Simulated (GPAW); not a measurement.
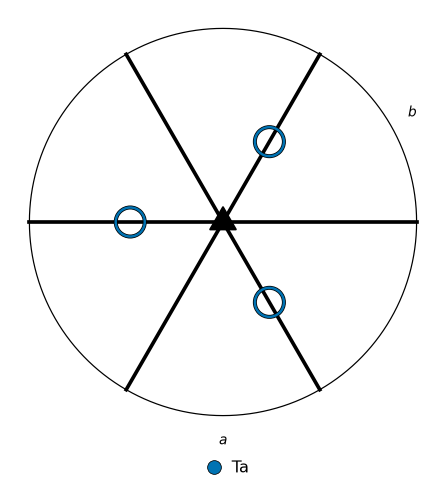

Directions from one sulfur atom at (1/3, 2/3, 0.373) to its bonded neighbours, in stereographic projection down c (filled: above the plane of the page or in it, open: below). Crystal: TaS2, a cell listed in the Materials Project, as set up for an electronic-structure calculation. The drawing is computed from the coordinates (standard cell, symmetry found to 0.002 Å).

Neighbours are counted up to 3.17 Å for Ta. The symmetry elements of the site are drawn in: heavy lines are mirror planes (a heavy rim: a mirror in the plane of the page); lens, triangle, square and hexagon are 2-, 3-, 4- and 6-fold axes, a lens in an open square is −4, a triangle in an open hexagon −6; thin dashed diameters join the ends of axes that lie in the page; a small open circle marks inversion.

```yaml
crystal:
  lattice:
    - [3.33852, 0.00000, 0.00000]
    - [-1.66926, 2.89124, 0.00000]
    - [0.00000, 0.00000, 12.55107]
  atoms:
    - { symbol: Ta, position: [0.00000, 0.00000, 0.75000] }
    - { symbol: Ta, position: [0.00000, 0.00000, 0.25000] }
    - { symbol: S, position: [0.33333, 0.66667, 0.37347] }
    - { symbol: S, position: [0.66667, 0.33333, 0.87347] }
    - { symbol: S, position: [0.66667, 0.33333, 0.62653] }
    - { symbol: S, position: [0.33333, 0.66667, 0.12653] }
```

**How many neighbours are there, and at what angles?**

3: 3 Ta at 2.47 Å. Angles between bonds: 85° (3×).

**What is the site's symmetry in the crystal?**

Point group 3m (C3v), order 6: one threefold axis, three mirror planes. In P6₃/mmc, No. 194 this is Wyckoff position 4f.

Timing: a run of the PBE single point behind this (6 atoms in its input) took 1.8 min of wall time on one thread of Arm Neoverse V1. The host was shared, so the time is rough.
